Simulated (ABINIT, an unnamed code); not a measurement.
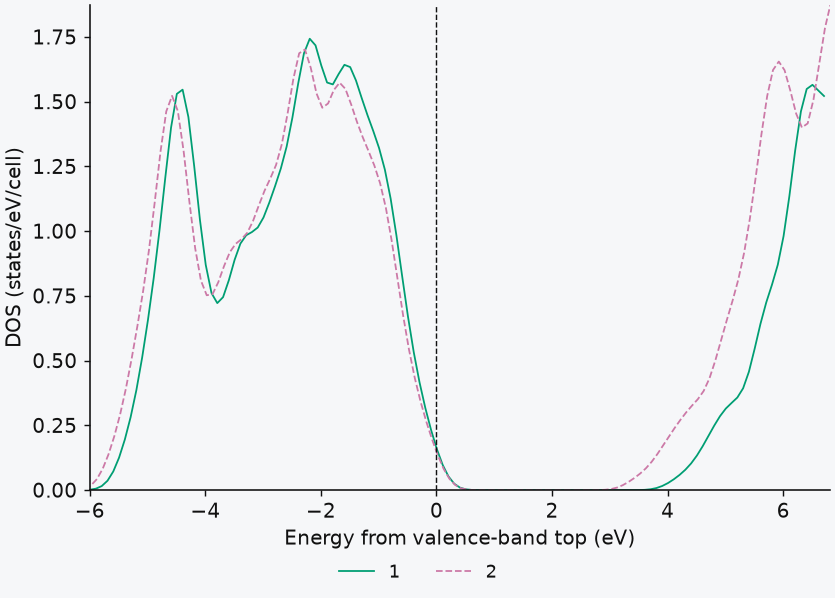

Total densities of states of zincblende BeS, space group F-43m (No. 216), 2 atoms in the primitive cell (cubic a = 4.850 Å), by two methods on the same cell. The DOS curves are built from the levels of the k mesh with Gaussians 0.55 eV wide, which also blur the band edges; ripples of that width can come from the mesh. Each is counted from its own valence-band top.

Which curve is which? The methods: TB-mBJ (ABINIT), BLYP (unnamed code).

Answer. 1 is TB-mBJ (ABINIT); 2 is BLYP (unnamed code). TB-mBJ (ABINIT) gives a gap of 4.12 eV and BLYP (unnamed code) gives a gap of 3.38 eV.

Settings. TB-mBJ (ABINIT): JTH PAW LDA v2.0, no spin polarisation, no spin-orbit coupling, 9×9×9 k mesh, 653 eV cutoff, Fermi-Dirac smearing of 0.05 eV (ABINIT). BLYP (unnamed code): unnamed-code PAW, no spin polarisation, no spin-orbit coupling, 9×9×9 k mesh, 420 eV cutoff, Fermi-Dirac smearing of 0.05 eV (unnamed code).

Gaps are the smallest over all k points computed. The two runs differ in program as well. The PAW data sets were made with another functional. BLYP (unnamed code): the k mesh misses the band edges, so the gap on the mesh is wider than the one along the path. LDA, GGA and most meta-GGA functionals understate gaps. TB-mBJ (ABINIT): the constant c of TB-mBJ comes from the pseudo density here, which moves gaps by up to 0.3 eV between sets of potentials. TB-mBJ (ABINIT): the mesh misses the band edges, which the band path finds closer together.

Wall time with 2 atoms in the input: BLYP band structure in the unnamed code, 1.9 s on 2 threads of Arm Neoverse V1. Time covers all that its run computed. The hosts were shared, so the times are rough. The unnamed code was a development build.
